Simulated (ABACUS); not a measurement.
# Ge (I4_1/amd) in ABACUS: equation of state

Aim: energy against volume of Ge in PBEsol, for its equilibrium volume and stiffness.

Everything below comes from runs of ABACUS 3.10.1. Logs are shortened: lines on timing, memory, paths and dates and some standing lists are left out, and cuts for length are marked.

### 1 The structure

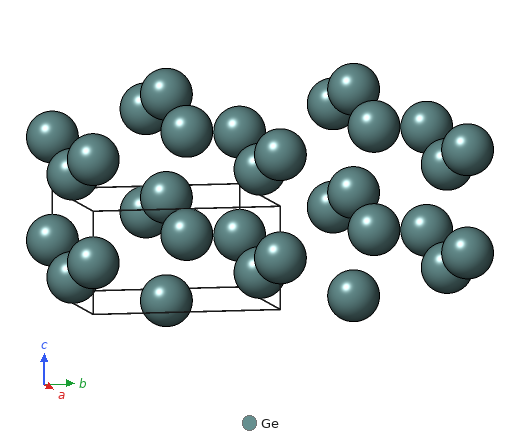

The structure, seen slightly off an axis (germanium teal).

This isn't the form of Ge at room conditions, which is diamond.

### 2 Equation of state, PBEsol, 17.41 Å³/atom (volume scaled by 0.94)

Input file INPUT:

```
INPUT_PARAMETERS
suffix              Ge
calculation         scf
basis_type          pw
pseudo_dir          ./
symmetry            1
dft_functional      pbesol
ecutwfc             79
pseudo_rcut         7
nspin               1
nbands              18
ks_solver           dav
smearing_method     fd
smearing_sigma      0.00367493
scf_thr             1e-08
scf_nmax            100
mixing_type         broyden
mixing_beta         0.7
cal_force           1
cal_stress          1
kpar                4
```

Input file STRU:

```
ATOMIC_SPECIES
Ge 72.6300 Ge.upf

LATTICE_CONSTANT
1.8897261246

LATTICE_VECTORS
-2.5219343658 2.5219343658 1.3688860134
2.5219343658 -2.5219343658 1.3688860134
2.5219343658 2.5219343658 -1.3688860134

ATOMIC_POSITIONS
Direct

Ge
0.0
2
0.5000000000 0.5000000000 0.0000000000 1 1 1
0.2500000000 0.7500000000 0.5000000000 1 1 1
```

Input file KPT:

```
K_POINTS
0
Gamma
11 11 11 0 0 0
```

Potentials or basis: PseudoDojo NC SR 0.4.1 PBEsol standard, plane waves.

The run is started by

```sh
> OMP_NUM_THREADS=1 mpirun -np 4 abacus > log
```

running log:

```text
ABACUS v3.10.1

               Atomic-orbital Based Ab-initio Computation at UStc

 ------------------------------------------------------------------------------------

 READING GENERAL INFORMATION
                           global_out_dir = OUT.Ge/
                           global_in_card = INPUT
                               pseudo_dir = ./
                              orbital_dir =
                                    DSIZE = 4
                                    GSIZE = 1

 READING UNITCELL INFORMATION
                                    ntype = 1
                  lattice constant (Bohr) = 1.88973
              lattice constant (Angstrom) = 1

 READING ATOM TYPE 1
                               atom label = Ge
                      L=0, number of zeta = 1
                      L=1, number of zeta = 1
                      L=2, number of zeta = 1
             number of atom for this type = 2

                        TOTAL ATOM NUMBER = 2
DIRECT COORDINATES
    atom                   x                   y                   z     mag                  vx                  vy                  vz
taud_Ge1            0.5000000000        0.5000000000        0.0000000000  0.0000        0.0000000000        0.0000000000        0.0000000000
taud_Ge2            0.2500000000        0.7500000000        0.5000000000  0.0000        0.0000000000        0.0000000000        0.0000000000

                          Volume (Bohr^3) = 235.013
                             Volume (A^3) = 34.8253

 Lattice vectors: (Cartesian coordinate: in unit of a_0)
             -2.52193            +2.52193            +1.36889
             +2.52193            -2.52193            +1.36889
             +2.52193            +2.52193            -1.36889
 Reciprocal vectors: (Cartesian coordinate: in unit of 2 pi/a_0)
                   +0           +0.198261           +0.365261
            +0.198261                  +0           +0.365261
            +0.198261           +0.198261                  +0
 The esolver type has been set to : ksdft_pw

                PAO radial cut off (Bohr) = 7

 Read in pseudopotential file is Ge.upf
                     pseudopotential type = NC
          exchange-correlation functional = PBESOL
                 nonlocal core correction = 1
                        valence electrons = 14
                                     lmax = 2
                           number of zeta = 3
                     number of projectors = 6
                           L of projector = 0
                           L of projector = 0
                           L of projector = 1
                           L of projector = 1
                           L of projector = 2
                           L of projector = 2
     initial pseudo atomic orbital number = 18

 SETUP THE ELECTRONS NUMBER
            electron number of element Ge = 14
      total electron number of element Ge = 28
            AUTOSET number of electrons:  = 28
                           occupied bands = 14
                                   NBANDS = 18
                                   NLOCAL = 18

%%%%%%%%%%%%%%%%%%%%%%%%%%%%%%%%%%%%%%%%%%%%%%%%%%%%%%%%%%%%%%%%%%%%%%%%%%%%%%%%%%%%%%%%%%%%%%%%%%%%%%%%%%
 Warning: the number of valence electrons in pseudopotential > 4 for Ge: [Ar] 3d10 4s2 4p2
 Pseudopotentials with additional electrons can yield (more) accurate outcomes, but may be less efficient.
 If you're confident that your chosen pseudopotential is appropriate, you can safely ignore this warning.
%%%%%%%%%%%%%%%%%%%%%%%%%%%%%%%%%%%%%%%%%%%%%%%%%%%%%%%%%%%%%%%%%%%%%%%%%%%%%%%%%%%%%%%%%%%%%%%%%%%%%%%%%%

 SETUP THE PLANE WAVE BASIS
 energy cutoff for charge/potential (unit:Ry) = 316
            fft grid for charge/potential = [ 45, 45, 45 ]
                        fft grid division = [ 1, 1, 1 ]
        big fft grid for charge/potential = [ 45, 45, 45 ]
                                     nbxx = 91125
                                     nrxx = 91125

 SETUP PLANE WAVES FOR CHARGE/POTENTIAL
                    number of plane waves = 22239
                         number of sticks = 877

 PARALLEL PW FOR CHARGE/POTENTIAL
     PROC   COLUMNS(POT)             PW
        1            877          22239
 --------------- sum -------------------
        1            877          22239
                            number of |g| = 1316
                                  max |g| = 28.5612
                                  min |g| = 0

----------- Double Check Mixing Parameters Begin ------------
mixing_type: broyden
mixing_beta: 0.7
mixing_gg0: 1
mixing_gg0_min: 0.1
mixing_ndim: 8
----------- Double Check Mixing Parameters End ------------

 LATTICE VECTORS: (CARTESIAN COORDINATE: IN UNIT OF A0)
             -2.52193            +2.52193            +1.36889
             +2.52193            -2.52193            +1.36889
             +2.52193            +2.52193            -1.36889
                       right hand lattice = 1
                                   NORM_A = 3.82023
                                   NORM_B = 3.82023
                                   NORM_C = 3.82023
                           ALPHA (DEGREE) = 97.377
                           BETA  (DEGREE) = 97.377
                           GAMMA (DEGREE) = 138.005

 The lattice vectors have been changed (STRU_SIMPLE.cif)

(for optimal symmetric configuration:)
                             BRAVAIS TYPE = 6
                     BRAVAIS LATTICE NAME = 06. Tetrogonal I (body-centered)
                                    ibrav = 6
                                    IBRAV = 6
                                  BRAVAIS = BODY CENTERED TETROGONAL CELL
                       LATTICE CONSTANT A = 5.04387
                                C/A RATIO = 0.542792
Original cell was already a primitive cell.
                        ROTATION MATRICES = 16
              PURE POINT GROUP OPERATIONS = 8
                   SPACE GROUP OPERATIONS = 16
                                       C2 = 3
                                       C3 = 0
                                       C4 = 0
                                       C6 = 0
                                       S1 = 2
                                       S3 = 0
                                       S4 = 2
                                       S6 = 0
                              POINT GROUP = D_2d
               POINT GROUP IN SPACE GROUP = D_4h

 SETUP K-POINTS
                                    nspin = 1
                   Input type of k points = Monkhorst-Pack(Gamma)
                                   nkstot = 1331
                       right hand lattice = 1
(for reciprocal lattice: )
                             BRAVAIS TYPE = 6
                     BRAVAIS LATTICE NAME = 06. Tetrogonal I (body-centered)
                                    ibrav = 6
                       right hand lattice = 1
(for k-lattice: )
                             BRAVAIS TYPE = 6
                     BRAVAIS LATTICE NAME = 06. Tetrogonal I (body-centered)
                                    ibrav = 6
                       right hand lattice = 1
                        ROTATION MATRICES = 16
                               nkstot_ibz = 126
K-POINTS REDUCTION ACCORDING TO SYMMETRY
     IBZ    DIRECT_X    DIRECT_Y    DIRECT_Z  WEIGHT  ibz2bz
       1  0.00000000  0.00000000  0.00000000  0.0008       0
       2 -0.09090909  0.00000000  0.09090909  0.0060       1
       3 -0.18181818  0.00000000  0.18181818  0.0060       2
       4 -0.27272727  0.00000000  0.27272727  0.0060       3
       5 -0.36363636  0.00000000  0.36363636  0.0060       4
       6 -0.45454545  0.00000000  0.45454545  0.0060       5
[... 22 lines left out ...]
      29 -0.27272727  0.36363636 -0.09090909  0.0120      40
      30 -0.27272727  0.27272727  0.00000000  0.0030      41
[... 96 further k points ...]

                               nkstot now = 126
[... K-POINTS DIRECT COORDINATES: 126 rows ...]

           k-point number in this process = 32
       minimum distributed K point number = 31
[... stars of the k points ...]

[... K-POINTS CARTESIAN COORDINATES: 32 rows ...]

[... K-POINTS DIRECT COORDINATES: 32 rows ...]

 SETUP PLANE WAVES FOR WAVE FUNCTIONS
     energy cutoff for wavefunc (unit:Ry) = 79
              fft grid for wave functions = [ 45, 45, 45 ]
                    number of plane waves = 3997
                         number of sticks = 285

 PARALLEL PW FOR WAVE FUNCTIONS
     PROC   COLUMNS(POT)             PW
        1            285           3997
 --------------- sum -------------------
        1            285           3997

 SETUP NONLOCAL PSEUDOPOTENTIALS IN PLANE WAVE BASIS
 Ge non-local projectors:
 projector 1 L=0
 projector 2 L=0
 projector 3 L=1
 projector 4 L=1
 projector 5 L=2
 projector 6 L=2
      TOTAL NUMBER OF NONLOCAL PROJECTORS = 36

 Init Non-Local PseudoPotential table :
 Init Non-Local-Pseudopotential done.

                                     npwx = 2805

 Make real space PAO into reciprocal space.
       max mesh points in Pseudopotential = 701
     dq(describe PAO in reciprocal space) = 0.01
                                    max q = 1071

 number of pseudo atomic orbitals for Ge is 3
WARNING: norm of atomic wavefunction # 2 of atomic type Ge is 0.999922, renormalized
WARNING: norm of atomic wavefunction # 3 of atomic type Ge is 0.995552, renormalized

 -------------------------------------------
 SELF-CONSISTENT
 -------------------------------------------
                                 init_chg = atomic

 PW ALGORITHM --------------- ION=   1  ELEC=   1--------------------------------
 Notice: Threshold on eigenvalues was too large.
 hsover_error=0.28 > DRHO=0.0114779
 Origin diag ethr = 0.01
 New diag ethr = 4.09925e-05

 Density error is 0.0115360178166
                          Error Threshold = 4.09925280325e-05
----------------------------------------------------------
     Energy           Rydberg                 eV
----------------------------------------------------------
 E_KohnSham     -356.7795039226      -4854.2341829611
 E_Harris       -358.0373247698      -4871.3477135463
 E_Fermi        0.9852815994         13.4054438868
----------------------------------------------------------
[... 51 lines left out ...]
 Density error is 3.81693850753e-10
                          Error Threshold = 7.49607958448e-11
----------------------------------------------------------
     Energy           Rydberg                 eV
----------------------------------------------------------
 E_KohnSham     -356.7808925198      -4854.2530757943
 E_KS(sigma->0) -356.7806130971      -4854.2492740538
 E_Harris       -356.7810565967      -4854.2553081749
 E_band         -12.1833597414       -165.7631132663
 E_one_elec     -129.0110081438      -1755.2848154798
 E_Hartree      87.4452895324        1189.7542009000
 E_xc           -86.4620152549       -1176.3760680289
 E_Ewald        -228.7525998081      -3112.3387897045
 E_entropy(-TS) -0.0005588454        -0.0076034811
 E_descf        0.0000000000         0.0000000000
 E_exx          0.0000000000         0.0000000000
 E_Fermi        0.9805868458         13.3415684862
----------------------------------------------------------

 charge density convergence is achieved
 final etot is -4854.2530758 eV
 EFERMI = 13.341568486 eV

 STATE ENERGY(eV) AND OCCUPATIONS    NSPIN == 1
 1/32 kpoint (Cartesian) = 0.0000 0.0000 0.0000 (2771 pws)
       1       -11.5412     0.00150263
       2       -11.4838     0.00150263
       3       -11.4574     0.00150263
       4       -11.4481     0.00150263
       5       -11.3220     0.00150263
       6       -11.3220     0.00150263
[... 10 lines left out ...]
      17        21.3148    8.36611e-73
      18        21.9343    3.47724e-78
[... 83 lines left out ...]
       2       -11.4328      0.0120210
       3       -11.4299      0.0120210
       4       -11.3955      0.0120210
       5       -11.3670      0.0120210
       6       -11.3613      0.0120210
[... 10 lines left out ...]
      17        17.1016    2.63469e-35
      18        19.0091    7.11942e-52

[... levels at 26 further k points ...]

------------------------------------------------------------------------------------------
 TOTAL-FORCE (eV/Angstrom)
------------------------------------------------------------------------------------------
                       Ge1         0.0000000000         0.0000000000         0.0000000000
                       Ge2         0.0000000000         0.0000000000         0.0000000000
------------------------------------------------------------------------------------------

----------------------------------------------------------------
 TOTAL-STRESS (KBAR)
----------------------------------------------------------------
        48.8038175586        -0.0000000000         0.0000000000
        -0.0000000000        48.8038175586        -0.0000000000
         0.0000000000         0.0000000000        47.1640369374
----------------------------------------------------------------
 TOTAL-PRESSURE: 48.257224 KBAR

 --------------------------------------------
 !FINAL_ETOT_IS -4854.2530757943331992 eV
 --------------------------------------------
```

Wall time 14 s (4 MPI ranks of AMD EPYC 9R45 (Zen 5), shared host); peak memory 0.4 GiB.

Results:

```yaml
Free_energy: -4854.2531 eV
Pressure: 4.8 GPa
Band_gap_on_the_k_mesh: none (metal or under the smearing width)
```

### 3 Equation of state, PBEsol, 17.78 Å³/atom (volume scaled by 0.96)

INPUT is that of step 2.

Input file STRU:

```
ATOMIC_SPECIES
Ge 72.6300 Ge.upf

LATTICE_CONSTANT
1.8897261246

LATTICE_VECTORS
-2.5396950521 2.5396950521 1.3785263734
2.5396950521 -2.5396950521 1.3785263734
2.5396950521 2.5396950521 -1.3785263734

ATOMIC_POSITIONS
Direct

Ge
0.0
2
0.5000000000 0.5000000000 0.0000000000 1 1 1
0.2500000000 0.7500000000 0.5000000000 1 1 1
```

KPT is that of step 2.

Potentials or basis: PseudoDojo NC SR 0.4.1 PBEsol standard, plane waves.

The run is started by

```sh
> OMP_NUM_THREADS=1 mpirun -np 4 abacus > log
```

It took 15 s on 4 MPI ranks of AMD EPYC 9R45 (Zen 5), shared host; peak memory 0.44 GiB.

The run converged. Its results:

```yaml
Free_energy: -4854.2708 eV
Pressure: 2.8 GPa
Band_gap_on_the_k_mesh: none (metal or under the smearing width)
```

### 4 Equation of state, PBEsol, 18.15 Å³/atom (volume scaled by 0.98)

INPUT is that of step 3.

Input file STRU:

```
ATOMIC_SPECIES
Ge 72.6300 Ge.upf

LATTICE_CONSTANT
1.8897261246

LATTICE_VECTORS
-2.5572107439 2.5572107439 1.3880337523
2.5572107439 -2.5572107439 1.3880337523
2.5572107439 2.5572107439 -1.3880337523

ATOMIC_POSITIONS
Direct

Ge
0.0
2
0.5000000000 0.5000000000 0.0000000000 1 1 1
0.2500000000 0.7500000000 0.5000000000 1 1 1
```

KPT is that of step 3.

The run is started by

```sh
> OMP_NUM_THREADS=1 mpirun -np 4 abacus > log
```

Run time: 15 s. Hardware: 4 MPI ranks of AMD EPYC 9R45 (Zen 5), shared host; peak memory 0.44 GiB.

It converged, with:

```
Free energy            : -4854.2797 eV
Pressure               : 1.0 GPa
Band gap on the k mesh : none (metal or under the smearing width)
```

### 5 Equation of state, PBEsol, 18.52 Å³/atom

INPUT is that of step 4.

Input file STRU:

```
ATOMIC_SPECIES
Ge 72.6300 Ge.upf

LATTICE_CONSTANT
1.8897261246

LATTICE_VECTORS
-2.5744897190 2.5744897190 1.3974126432
2.5744897190 -2.5744897190 1.3974126432
2.5744897190 2.5744897190 -1.3974126432

ATOMIC_POSITIONS
Direct

Ge
0.0
2
0.5000000000 0.5000000000 0.0000000000 1 1 1
0.2500000000 0.7500000000 0.5000000000 1 1 1
```

KPT is that of step 4.

The run is started by

```sh
> OMP_NUM_THREADS=1 mpirun -np 4 abacus > log
```

It took 16 s on 4 MPI ranks of AMD EPYC 9R45 (Zen 5), shared host; peak memory 0.44 GiB.

Results (log left out):

```yaml
Free_energy: -4854.2808 eV
Pressure: -0.6 GPa
Band_gap_on_the_k_mesh: none (metal or under the smearing width)
```

### 6 Equation of state, PBEsol, 18.89 Å³/atom (volume scaled by 1.02)

INPUT is that of step 5.

Input file STRU:

```
ATOMIC_SPECIES
Ge 72.6300 Ge.upf

LATTICE_CONSTANT
1.8897261246

LATTICE_VECTORS
-2.5915398167 2.5915398167 1.4066673013
2.5915398167 -2.5915398167 1.4066673013
2.5915398167 2.5915398167 -1.4066673013

ATOMIC_POSITIONS
Direct

Ge
0.0
2
0.5000000000 0.5000000000 0.0000000000 1 1 1
0.2500000000 0.7500000000 0.5000000000 1 1 1
```

KPT is that of step 5.

Potentials or basis: PseudoDojo NC SR 0.4.1 PBEsol standard, plane waves.

The run is started by

```sh
> OMP_NUM_THREADS=1 mpirun -np 4 abacus > log
```

Run time: 16 s. Hardware: 4 MPI ranks of AMD EPYC 9R45 (Zen 5), shared host; peak memory 0.44 GiB.

It converged, with:

```
Free energy            : -4854.2749 eV
Pressure               : -2.0 GPa
Band gap on the k mesh : none (metal or under the smearing width)
```

### 7 Equation of state, PBEsol, 19.27 Å³/atom (volume scaled by 1.04)

INPUT is that of step 6.

Input file STRU:

```
ATOMIC_SPECIES
Ge 72.6300 Ge.upf

LATTICE_CONSTANT
1.8897261246

LATTICE_VECTORS
-2.6083684688 2.6083684688 1.4158017605
2.6083684688 -2.6083684688 1.4158017605
2.6083684688 2.6083684688 -1.4158017605

ATOMIC_POSITIONS
Direct

Ge
0.0
2
0.5000000000 0.5000000000 0.0000000000 1 1 1
0.2500000000 0.7500000000 0.5000000000 1 1 1
```

KPT is that of step 6.

The run is started by

```sh
> OMP_NUM_THREADS=1 mpirun -np 4 abacus > log
```

It took 17 s on 4 MPI ranks of AMD EPYC 9R45 (Zen 5), shared host; peak memory 0.44 GiB.

It converged, with:

```
Free energy            : -4854.2626 eV
Pressure               : -3.3 GPa
Band gap on the k mesh : none (metal or under the smearing width)
```

### 8 Equation of state, PBEsol, 19.64 Å³/atom (volume scaled by 1.06)

INPUT is that of step 7.

Input file STRU:

```
ATOMIC_SPECIES
Ge 72.6300 Ge.upf

LATTICE_CONSTANT
1.8897261246

LATTICE_VECTORS
-2.6249827287 2.6249827287 1.4248198492
2.6249827287 -2.6249827287 1.4248198492
2.6249827287 2.6249827287 -1.4248198492

ATOMIC_POSITIONS
Direct

Ge
0.0
2
0.5000000000 0.5000000000 0.0000000000 1 1 1
0.2500000000 0.7500000000 0.5000000000 1 1 1
```

KPT is that of step 7.

The run is started by

```sh
> OMP_NUM_THREADS=1 mpirun -np 4 abacus > log
```

It took 17 s on 4 MPI ranks of AMD EPYC 9R45 (Zen 5), shared host; peak memory 0.44 GiB.

It converged, with:

* Free energy: -4854.2446 eV
* Pressure: -4.5 GPa
* Band gap on the k mesh: none (metal or under the smearing width)

### 9 Equation of state, PBEsol

Potentials or basis: PseudoDojo NC SR 0.4.1 PBEsol standard, plane waves.

No new run: the results of the series are fitted here.

Results:

```yaml
Equilibrium_volume: 18.39 Å³/atom
Bulk_modulus_at_fixed_shape_and_positions: 79 GPa
Pressure_derivative_of_the_bulk_modulus: 4.3
```

Energy against volume, from the lowest point:
```
volume (Å³/atom)  energy (meV/atom)
          17.413              13.87
          17.783               5.03
          18.154               0.55
          18.524               0.00
          18.895               2.97
          19.265               9.12
          19.636              18.12
```

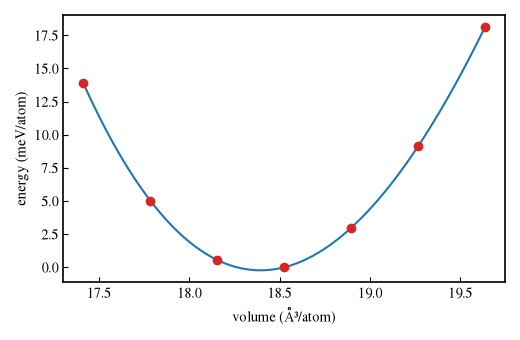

E(V) and its fit.

Caveat: the cell was scaled at fixed shape and fractional positions, which overstates the stiffness of a crystal with free parameters, most of all of layers and chains.
